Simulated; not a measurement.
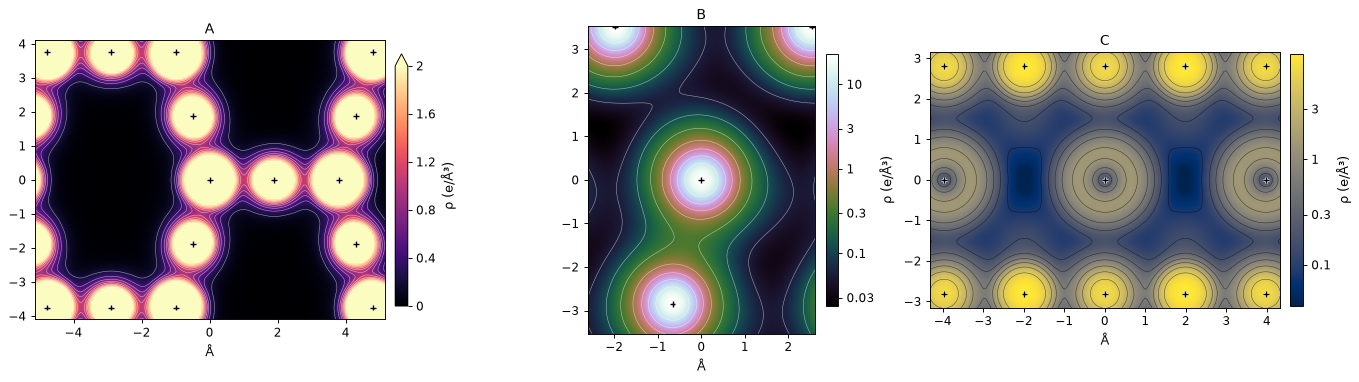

The valence pseudo-density of 3 systems, each on a plane through atoms (crosses mark nuclei in the plane).

Method: Kohn-Sham DFT of a periodic cell, PBEsol, built-in PAW.

System 1: BaTiO₃, the (101) plane of the conventional cell. Space group Pm-3m.

System 2: Sb, the (010) plane of the conventional cell. Space group P2₁/m; a structure from a database of computed crystals, not necessarily the ambient phase; computed pressure about −2 GPa in this cell.

```
CELL_PARAMETERS angstrom
4.52770 0.00000 0.00000
0.00000 4.42110 0.00000
-1.32052 0.00000 6.36435
ATOMIC_POSITIONS crystal
Sb 0.33993 0.25000 0.68367
Sb 0.93664 0.75000 0.76276
Sb 0.06336 0.25000 0.23724
Sb 0.66007 0.75000 0.31633
```

System 3: Ta₂O₅, the (110) plane of the conventional cell. Space group I4/mmm; a structure from a database of computed crystals, not necessarily the ambient phase; computed pressure about −4 GPa in this cell.

```
CELL_PARAMETERS angstrom
5.30345 0.00000 0.00000
0.00000 5.30345 0.00000
0.00000 0.00000 9.58705
ATOMIC_POSITIONS crystal
Ta 0.00000 0.00000 0.80191
Ta 0.50000 0.50000 0.30191
Ta 0.00000 0.00000 0.19809
Ta 0.50000 0.50000 0.69809
O 0.25000 0.25000 0.25000
O 0.75000 0.75000 0.75000
O 0.25000 0.25000 0.75000
O 0.75000 0.75000 0.25000
O 0.25000 0.75000 0.25000
O 0.75000 0.25000 0.75000
O 0.75000 0.25000 0.25000
O 0.25000 0.75000 0.75000
O 0.00000 0.00000 0.00000
O 0.50000 0.50000 0.50000
```

Q: Match each panel to its system.

A: Panel A is system 3, Ta₂O₅: the plane holds Ta and O. Ta–O (1.90 Å): the density is about 1.1 e/Å³ at the midpoint. Panel B is system 2, Sb: the plane holds Sb. Sb–Sb (2.92 Å): ρ at the midpoint is about 0.35 e/Å³. Panel C is system 1, BaTiO₃: the plane holds Ba, Ti and O. Ti–O (1.98 Å): the density is about 0.66 e/Å³ at the midpoint.

Wall time of the runs: PBEsol cell relaxation (5 atoms), 9.6 s on 2 threads of Arm Neoverse V1; PBEsol band structure (7 atoms), 12 s on 4 threads of Arm Neoverse V1; PBEsol single point (4 atoms), 13 s on one thread of Intel Xeon at 2.3 GHz. Launch command of the longest: `dft run input.yaml --threads 1 --pin off --max-ram 3584MiB --backend cpu --events-out ev --progress --plain --runs-dir out`. This isn't a like-for-like benchmark. The hosts were shared with other jobs. The program was a development build.
